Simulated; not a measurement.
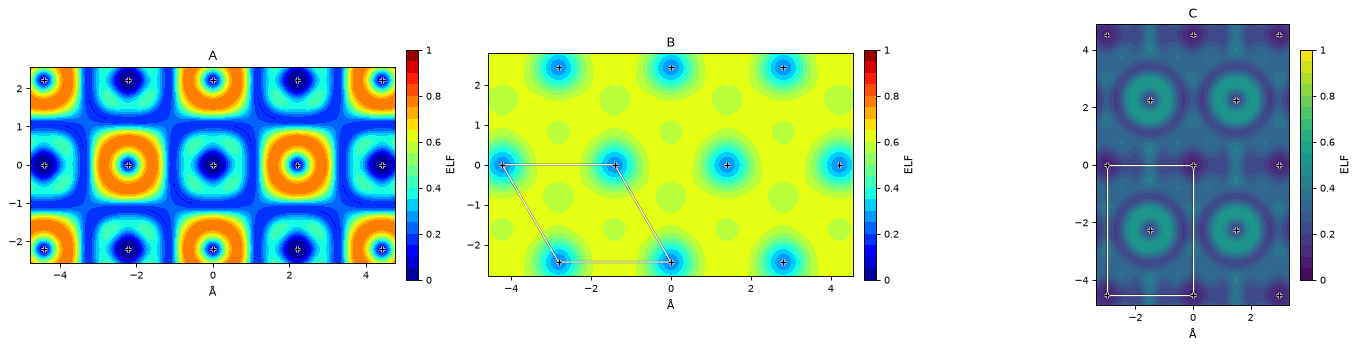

The ELF of 3 systems, each on a plane through atoms (crosses mark nuclei in the plane).

All numbers below come from Kohn-Sham DFT of a periodic cell, PBEsol, all-electron PAW datasets made for the crystal.

System 1: Al, the (001) plane of the conventional cell. Space group P6₃/mmc; a structure from a database of computed crystals, not necessarily the ambient phase.

System 2: NbRu, the (101) plane of the conventional cell. Space group P4/mmm; computed pressure about 5 GPa in this cell.

System 3: TaN, the (001) plane of the conventional cell. Space group Fm-3m; a structure from a database of computed crystals, not necessarily the ambient phase; computed pressure about −11 GPa in this cell.

```yaml
crystal:
  lattice:
    - [4.42265, 0.00000, 0.00000]
    - [0.00000, 4.42265, 0.00000]
    - [0.00000, 0.00000, 4.42265]
  atoms:
    - { symbol: Ta, position: [0.50000, 0.00000, 0.00000] }
    - { symbol: Ta, position: [0.00000, 0.50000, 0.00000] }
    - { symbol: Ta, position: [0.00000, 0.00000, 0.50000] }
    - { symbol: Ta, position: [0.50000, 0.50000, 0.50000] }
    - { symbol: N, position: [0.00000, 0.00000, 0.00000] }
    - { symbol: N, position: [0.50000, 0.50000, 0.00000] }
    - { symbol: N, position: [0.50000, 0.00000, 0.50000] }
    - { symbol: N, position: [0.00000, 0.50000, 0.50000] }
```

**Match each panel to its system.**

Panel A is system 3, TaN: the plane holds Ta and N. Ta–N (2.21 Å): the ELF peaks at about 0.80 in the valence shell of N, 0.6 Å from its nucleus, and is about 0.15 at the midpoint; no localised pair shows between them. Panel B is system 1, Al: the plane holds Al. Al–Al (2.81 Å): the ELF peaks at about 0.65 between the atoms. Panel C is system 2, NbRu: the plane holds Ru and Nb. Nb–Ru (2.71 Å): the ELF is about 0.30 at the midpoint: no localised pair shows between them.

Time and hardware: 3 timed runs behind this (inputs of 2 atoms) took 8.7 to 18 s of wall time each, on one thread of Arm Neoverse V2 or Intel Xeon at 2.5 GHz (Skylake/Cascade Lake). Launch command: `dft run input.yaml --threads 1 --pin off --max-ram 3072MiB --backend cpu --events-out ev --progress --plain --runs-dir out`. The hosts were shared, and the program was a development build.
